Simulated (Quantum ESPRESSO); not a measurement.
# GaP (P1) in Quantum ESPRESSO: reference runs

Reference runs on GaP: the cell as given.

All numbers are computed with Quantum ESPRESSO 7.5; they aren't measurements. Logs are shortened: lines on timing, memory, paths and dates and some standing lists are left out, and cuts for length are marked.

## (1) The crystal as given

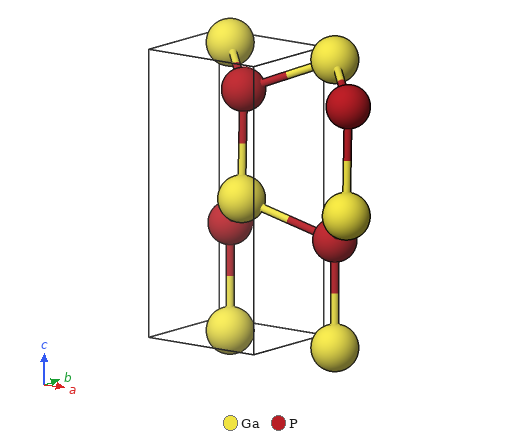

The structure, seen slightly off an axis (gallium yellow, phosphorus red).

The cell comes from a database or a generator and needn't be the stable form of this composition.

## (2) Single point, PBE

Contents of pw.in:

```
&CONTROL
  calculation = 'scf'
  prefix = 'pwscf'
  outdir = './tmp'
  pseudo_dir = './pseudo'
  tprnfor = .true.
  tstress = .true.
  disk_io = 'nowf'
/
&SYSTEM
  ibrav = 0
  nat = 4
  ntyp = 2
  ecutwfc = 70
  ecutrho = 560
  nbnd = 26
  occupations = 'smearing'
  smearing = 'fd'
  degauss = 0.00367493
/
&ELECTRONS
  conv_thr = 8d-10
  electron_maxstep = 120
  mixing_beta = 0.5
/
ATOMIC_SPECIES
Ga    69.7230 Ga.pbe-dn-kjpaw_psl.1.0.0.UPF
P     30.9738 P.pbe-n-rrkjus_psl.1.0.0.UPF
CELL_PARAMETERS angstrom
   3.8417188800    0.0000000000    0.0000000000
  -1.9208594400    3.3270261500    0.0000000000
   0.0000000000    0.0000000000    6.3329327300
ATOMIC_POSITIONS crystal
Ga     0.6643315900    0.3297532400    0.4986532900
Ga     0.3309982500    0.6630865800    0.9986532900
P      0.6736719200    0.3440736000    0.8781491000
P      0.3309982500    0.6630865800    0.3725443100
K_POINTS automatic
8 8 4 0 0 0
```

Potentials or basis: SSSP 1.3 efficiency PBE.

The run is started by

```bash
$ OMP_NUM_THREADS=1 pw.x -in pw.in > pw.out
```

pw.out:

```text
This program is part of the open-source Quantum ESPRESSO suite
     for quantum simulation of materials; please cite
         "P. Giannozzi et al., J. Phys.:Condens. Matter 21 395502 (2009);
         "P. Giannozzi et al., J. Phys.:Condens. Matter 29 465901 (2017);
         "P. Giannozzi et al., J. Chem. Phys. 152 154105 (2020);
     in publications or presentations arising from this work. More details at

     file Ga.pbe-dn-kjpaw_psl.1.0.0.UPF: wavefunction(s)  4S renormalized

     G-vector sticks info
     --------------------
     sticks:   dense  smooth     PW     G-vecs:    dense   smooth      PW
     Sum        2053    1027    295               122395    43221    6665

     Using Slab Decomposition

     bravais-lattice index     =            0
     lattice parameter (alat)  =       7.2598  a.u.
     unit-cell volume          =     546.2397 (a.u.)^3
     number of atoms/cell      =            4
     number of atomic types    =            2
     number of electrons       =        36.00
     number of Kohn-Sham states=           26
     kinetic-energy cutoff     =      70.0000  Ry
     charge density cutoff     =     560.0000  Ry
     scf convergence threshold =      8.0E-10
     mixing beta               =       0.5000
     number of iterations used =            8  plain     mixing
     Exchange-correlation= PBE
                           (   1   4   3   4   0   0   0)

     celldm(1)=   7.259797  celldm(2)=   0.000000  celldm(3)=   0.000000
     celldm(4)=   0.000000  celldm(5)=   0.000000  celldm(6)=   0.000000

     crystal axes: (cart. coord. in units of alat)
               a(1) = (   1.000000   0.000000   0.000000 )
               a(2) = (  -0.500000   0.866025   0.000000 )
               a(3) = (   0.000000   0.000000   1.648463 )

     reciprocal axes: (cart. coord. in units 2 pi/alat)
               b(1) = (  1.000000  0.577350 -0.000000 )
               b(2) = (  0.000000  1.154701  0.000000 )
               b(3) = (  0.000000 -0.000000  0.606626 )

     PseudoPot. # 1 for Ga read from file:
     Ga.pbe-dn-kjpaw_psl.1.0.0.UPF
     Pseudo is Projector augmented-wave + core cor, Zval = 13.0
     Generated using "atomic" code by A. Dal Corso  v.5.1
     Shape of augmentation charge: PSQ
     Using radial grid of 1205 points,  6 beta functions with:
                l(1) =   0
                l(2) =   0
                l(3) =   1
                l(4) =   1
                l(5) =   2
                l(6) =   2
     Q(r) pseudized with 0 coefficients

     PseudoPot. # 2 for P  read from file:
     P.pbe-n-rrkjus_psl.1.0.0.UPF
     Pseudo is Ultrasoft + core correction, Zval =  5.0
     Generated using "atomic" code by A. Dal Corso  v.5.1
     Using radial grid of 1147 points,  6 beta functions with:
                l(1) =   0
                l(2) =   0
                l(3) =   1
                l(4) =   1
                l(5) =   2
                l(6) =   2
     Q(r) pseudized with 0 coefficients

     atomic species   valence    mass     pseudopotential
     Ga               13.00    69.72300     Ga( 1.00)
     P                 5.00    30.97380     P ( 1.00)

     No symmetry found

   Cartesian axes

     site n.     atom                  positions (alat units)
         1        Ga     tau(   1) = (   0.4994550   0.2855747   0.8220117  )
         2        Ga     tau(   2) = (  -0.0005450   0.5742498   1.6462433  )
         3        P      tau(   3) = (   0.5016351   0.2979765   1.4475966  )
         4        P      tau(   4) = (  -0.0005450   0.5742498   0.6141256  )

     number of k points=   132  Fermi-Dirac smearing, width (Ry)=  0.0037

     Number of k-points >= 100: set verbosity='high' to print them.

     Dense  grid:   122395 G-vectors     FFT dimensions: (  60,  60,  96)

     Smooth grid:    43221 G-vectors     FFT dimensions: (  40,  40,  64)

     Initial potential from superposition of free atoms

     starting charge      35.9938, renormalised to      36.0000
     Starting wfcs are   26 randomized atomic wfcs

     Self-consistent Calculation

     iteration #  1     ecut=    70.00 Ry     beta= 0.50
     Davidson diagonalization with overlap
     ethr =  1.00E-02,  avg # of iterations =  5.3

     Threshold (ethr) on eigenvalues was too large:
     Diagonalizing with lowered threshold

     Davidson diagonalization with overlap
     ethr =  3.57E-04,  avg # of iterations =  6.7

     total energy              =    -584.02492768 Ry
     estimated scf accuracy    <       0.15108726 Ry

     iteration #  2     ecut=    70.00 Ry     beta= 0.50
     Davidson diagonalization with overlap
     ethr =  4.20E-04,  avg # of iterations =  2.1

     total energy              =    -584.05240359 Ry
     estimated scf accuracy    <       0.01333218 Ry

     iteration #  3     ecut=    70.00 Ry     beta= 0.50
     Davidson diagonalization with overlap
     c_bands:  1 eigenvalues not converged
     c_bands:  1 eigenvalues not converged
     c_bands:  1 eigenvalues not converged
     ethr =  3.70E-05,  avg # of iterations =  9.2

     total energy              =    -584.06208770 Ry
     estimated scf accuracy    <       0.00724334 Ry

     iteration #  4     ecut=    70.00 Ry     beta= 0.50
     Davidson diagonalization with overlap
     ethr =  2.01E-05,  avg # of iterations =  2.4

     total energy              =    -584.06249825 Ry
     estimated scf accuracy    <       0.00160095 Ry

     iteration #  5     ecut=    70.00 Ry     beta= 0.50
     Davidson diagonalization with overlap
     c_bands:  1 eigenvalues not converged
     c_bands:  1 eigenvalues not converged
     ethr =  4.45E-06,  avg # of iterations =  7.5

     total energy              =    -584.06290086 Ry
     estimated scf accuracy    <       0.00034269 Ry

     iteration #  6     ecut=    70.00 Ry     beta= 0.50
     Davidson diagonalization with overlap
     ethr =  9.52E-07,  avg # of iterations =  4.9

     total energy              =    -584.06304418 Ry
     estimated scf accuracy    <       0.00006246 Ry
[... 8 lines left out ...]
     iteration #  8     ecut=    70.00 Ry     beta= 0.50
     Davidson diagonalization with overlap
     c_bands:  1 eigenvalues not converged
     ethr =  4.53E-09,  avg # of iterations = 10.7

     total energy              =    -584.06307924 Ry
     estimated scf accuracy    <       0.00000031 Ry

     iteration #  9     ecut=    70.00 Ry     beta= 0.50
     Davidson diagonalization with overlap
     ethr =  8.58E-10,  avg # of iterations =  5.4

     total energy              =    -584.06307941 Ry
     estimated scf accuracy    <       0.00000007 Ry

     iteration # 10     ecut=    70.00 Ry     beta= 0.50
     Davidson diagonalization with overlap
     ethr =  2.00E-10,  avg # of iterations =  3.8

     total energy              =    -584.06307943 Ry
     estimated scf accuracy    <       0.00000002 Ry

     iteration # 11     ecut=    70.00 Ry     beta= 0.50
     Davidson diagonalization with overlap
     ethr =  4.98E-11,  avg # of iterations =  4.6

     total energy              =    -584.06307944 Ry
     estimated scf accuracy    <          1.7E-09 Ry

     iteration # 12     ecut=    70.00 Ry     beta= 0.50
     Davidson diagonalization with overlap
     ethr =  4.62E-12,  avg # of iterations =  6.6

     End of self-consistent calculation

     Number of k-points >= 100: set verbosity='high' to print the bands.

     the Fermi energy is     7.8640 ev

!    total energy              =    -584.06307944 Ry
     estimated scf accuracy    <          7.1E-11 Ry
     smearing contrib. (-TS)   =      -0.00000000 Ry
     internal energy E=F+TS    =    -584.06307944 Ry

     The total energy is F=E-TS. E is the sum of the following terms:
     one-electron contribution =    -230.08068232 Ry
     hartree contribution      =     146.68747117 Ry
     xc contribution           =     -85.22453398 Ry
     ewald contribution        =    -192.75356761 Ry
     one-center paw contrib.   =    -222.69176670 Ry

     convergence has been achieved in  12 iterations

     Forces acting on atoms (cartesian axes, Ry/au):

     atom    1 type  1   force =     0.00023496    0.00127388    0.00788325
     atom    2 type  1   force =     0.00370712    0.01760040    0.00611617
     atom    3 type  2   force =    -0.00398606   -0.01912030   -0.01754598
     atom    4 type  2   force =     0.00004398    0.00024603    0.00354656

     Total force =     0.033567     Total SCF correction =     0.000020

     Computing stress (Cartesian axis) and pressure

          total   stress  (Ry/bohr**3)                   (kbar)     P=       24.83
   0.00024216   0.00000996   0.00000679           35.62        1.47        1.00
   0.00000996   0.00013929   0.00003105            1.47       20.49        4.57
   0.00000679   0.00003105   0.00012483            1.00        4.57       18.36

=------------------------------------------------------------------------------=
   JOB DONE.
=------------------------------------------------------------------------------=
```

It took 12 min on 1 thread of Intel Xeon Platinum 8175M at 2.50GHz (Skylake/Cascade Lake), shared host; peak memory 0.74 GiB.

Results:

```yaml
Free_energy: -7946.5830 eV
Pressure: 2.5 GPa
Largest_force: 0.675 eV/Å
Band_gap_on_the_k_mesh: 1.31 eV, direct
```

Forces on the atoms (eV/Å):
```
Ga   0.006  0.033  0.203
Ga   0.095  0.453  0.157
P   -0.102 -0.492 -0.451
P    0.001  0.006  0.091
```

Levels at points of the mesh, in eV from the valence-band top:
```
             k point  band 15  band 16  band 17  band 18  band 19  band 20  band 21  band 22
  (0.00, 0.00, 0.00)    -1.20    -0.15    -0.09     0.00     1.31     1.82     3.60     3.66
 (0.00, 0.00, -0.50)    -0.91    -0.71    -0.70    -0.64     2.03     2.13     4.20     4.41
 (0.00, -0.50, 0.00)    -4.22    -2.82    -2.37    -1.30     1.44     2.78     3.68     4.67
(0.00, -0.50, -0.50)    -2.26    -2.23    -2.16    -2.10     1.64     1.76     2.87     3.07
 (0.50, -0.50, 0.00)    -4.17    -2.78    -2.47    -1.26     1.49     2.86     3.85     4.68
 (-0.50, 0.00, 0.00)    -4.16    -2.77    -2.49    -1.25     1.51     2.88     3.89     4.68
(0.50, -0.50, -0.50)    -2.24    -2.19    -2.10    -2.07     1.64     1.71     2.94     3.03
(-0.50, 0.00, -0.50)    -2.21    -2.19    -2.10    -2.07     1.63     1.71     2.95     3.03
```
